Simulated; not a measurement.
Read the following structure.

```
Hf S
1.0
     5.79636    0.00000    0.00000
     0.00000    3.34653    0.00000
    -0.96625    0.00000   11.66424
Hf S
8 4
Cartesian
  1.9321 0.0000 2.6002
  0.9661 1.6733 8.4323
  1.9321 0.0000 10.7974
  0.9661 1.6733 4.9653
  4.8303 1.6733 2.6002
  3.8642 0.0000 8.4323
  4.8303 1.6733 10.7974
  3.8642 0.0000 4.9653
  0.0000 0.0000 0.8667
  0.0000 0.0000 6.6988
  2.8982 1.6733 0.8667
  2.8982 1.6733 6.6988
```

Question: Interpret the file: composition, symmetry and coordination.

Answer: The solid is Hf₂S. The space group is Cm (No. 8); the lattice is base-centred monoclinic. Counting shared atoms by their share gives 8 Hf, 4 S, or 12 atoms. By contacts within bonding range, the coordination numbers are Hf 5 to 6 (mean 5.8) and S 5 to 6 (mean 5.5). Not all metal-metal contacts are counted.

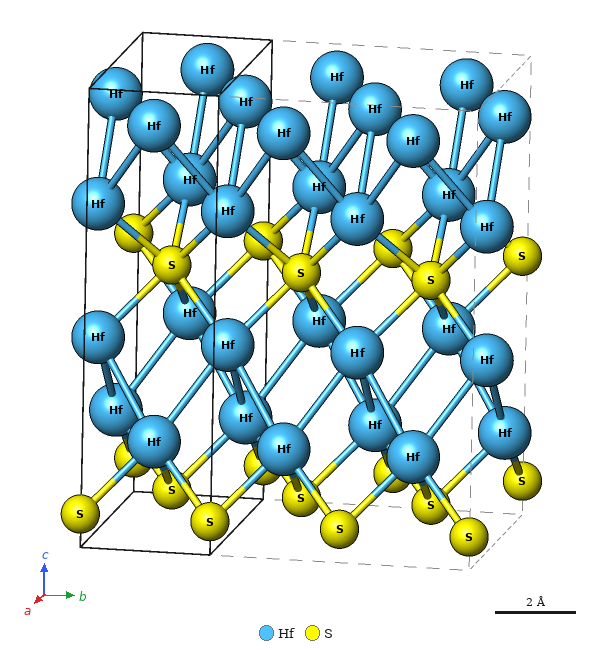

A ball-and-stick picture of a crystal structure, seen slightly off an axis. The drawing covers 1×3×1 cells, and the solid lines enclose one conventional unit cell.

The structure was taken from a structure listed in the Materials Project. The cell was then strained or its atoms displaced on purpose. The program was used for an electronic-structure calculation on it.

At this level of theory the run's own cell isn't at rest (force components up to 2.0 eV/Å), so its distances can differ from those at equilibrium, the more so the softer the solid.

Time and hardware: the PBEsol single point behind this (6 atoms in its input) took 54 s of wall time on 2 threads of Intel Xeon 6975P-C (Granite Rapids), with a peak memory of 1.6 GiB. The command was `dft run input.yaml --threads 2 --pin off --max-ram 5120MiB --backend cpu --events-out ev --progress --plain --runs-dir out`. The host was shared, so the time is rough. The program was a development build.
